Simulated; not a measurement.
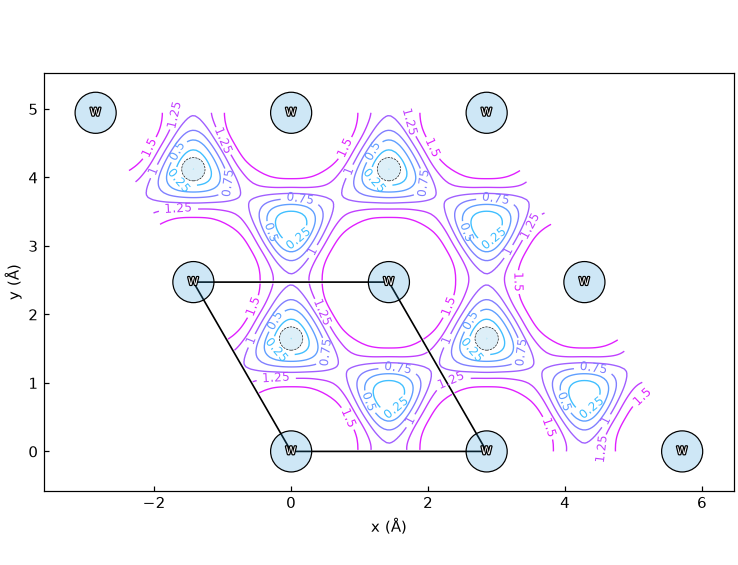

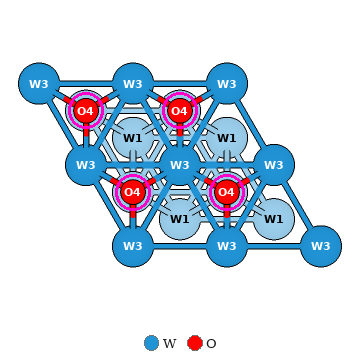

Energy landscape of O on a W(111) slab cut from the Fm-3m phase, its upper half relaxed before the scan (3 atoms of substrate and one adsorbate in a 1 × 1 cell). O is moved over the surface cell; relaxed at each place: the height of the adsorbate's atoms; substrate rigid; the origin of the map has the adsorbate above W3. Places are given modulo a cell vector. The map is drawn in real space over the plane of the surface. The grid has 6 × 6 points; 10 points were computed and 26 follow by symmetry. Energies: eV, counted from the lowest grid point. With one adsorbate in each 1 × 1 cell, its nearest image is 2.9 Å away, so neighbouring adsorbates interact. The runs have no spin polarisation; a magnetic state may lie lower. Level of theory: DFT PBE, scalar-relativistic, plane waves, PAW. Settings: cutoff 420 eV, k-mesh 9×9×1, gaussian smearing 0.1 eV, no spin polarisation.

The picture shows contour lines labelled in eV, labelled circles for the atoms of the top layer and small ones for the second layer, the outline of one cell of the 2 × 2 shown. Between grid points the surface is interpolated. The second picture is the structure at the lowest point; rings mark the moved atoms.

Q: Describe this landscape.

A: The lowest grid point is at a threefold hollow over a second-layer W atom, (2/6, 4/6) of the cell vectors. There is a further well near a threefold hollow over a third-layer W atom, (4/6, 2/6) of the cell vectors (0.029 eV above the lowest at that grid point). The highest grid point, (0/6, 1/6) of the cell vectors [nearest 1 W at 1.72 Å], lies 1.67 eV above the lowest. On the interpolated surface the easiest way out of the lowest well to the well at a threefold hollow over a third-layer W atom, (4/6, 2/6) of the cell vectors passes a barrier of about 1 eV. At the lowest point the adsorbate has 3 W at 2.05 Å as nearest neighbours, at the highest 1 W at 1.72 Å. Its relaxed height above the top atom is 1.22 Å at the lowest and 1.66 Å at the highest point.

Grid values (eV):

| second ↓, first → | 0/6 | 1/6 | 2/6 | 3/6 | 4/6 | 5/6 |
| --- | --- | --- | --- | --- | --- | --- |
| 5/6 | 1.67 | 1.63 | 0.78 | 0.78 | 1.63 | 1.67 |
| 4/6 | 1.52 | 0.78 | 0.00 | 0.78 | 1.52 | 1.62 |
| 3/6 | 1.02 | 0.78 | 0.78 | 1.02 | 0.86 | 0.86 |
| 2/6 | 1.52 | 1.63 | 1.52 | 0.86 | 0.03 | 0.86 |
| 1/6 | 1.67 | 1.67 | 1.62 | 0.86 | 0.86 | 1.62 |
| 0/6 | 1.66 | 1.67 | 1.52 | 1.02 | 1.52 | 1.67 |

The input of one point:

```yaml
crystal:
  lattice:
    - [2.8547213222, 0.0, 0.0]
    - [-1.4273606611, 2.4722611858, 0.0]
    - [0.0, 0.0, 20.19734231]
  atoms:
    - { symbol: W, position: [0.6666666667, 0.3333333333, 0.1980458586] }
    - { symbol: W, position: [0.3333333333, 0.6666666667, 0.3143385334] }
    - { symbol: W, position: [0.0, 0.0, 0.4306181564] }
    - { symbol: O, position: [0.3333333333, 0.6666666667, 0.4840905382] }
basis:
  ecutwfc: 420
kpoints:
  mp_grid: { grid: [9, 9, 1] }
hamiltonian:
  xc: pbe
  pseudopotentials: { kind: paw, paw: { folder: soft_1 } }
scf:
  occupations: { method: gaussian, width: 0.1 }
output:
  forces: true
  eigenvalues: true
relax:
  adjacent_minimum: "off"
  f_tol: 0.025
  max_steps: 16
  constraints: [{ sites: [0, 1, 2] }, { sites: [3], fix: xy }]
efield:
  axis: 3
  dipole_correction: true
  ramp_width: 0.04
```

Time for the 10 points that were run: 17 min on 1 thread of AMD EPYC 7571, with other jobs on the host.
